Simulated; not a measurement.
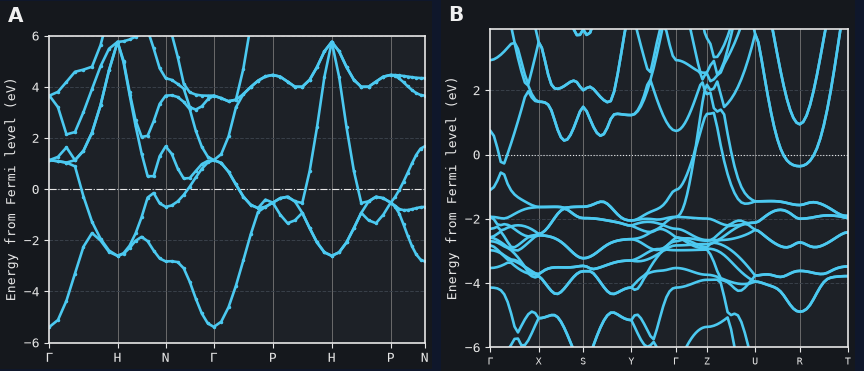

Two computed band structures (energies from the Fermi level, put mid-gap where there is a gap).

Match each plot to its system.
1. SiNi, space group Pmmn, 4 atoms in the cell; PBE, the program
2. Zr, space group Im-3m (No. 229), 1 atom in the cell; PBE, the program

A is 2 (Zr: metal, path Γ–H–N–Γ–P–H–P–N); B is 1 (SiNi: metal, path Γ–X–S–Y–Γ–Z–U–R–T).

Timing: of two timed runs behind this, the shorter took 7.2 s of wall time and the longer 1.8 min, on one thread of AMD EPYC 7R13 (Zen 3) or AMD EPYC 7R43 (Zen 3). The hosts were shared with other jobs. The program was a development build.
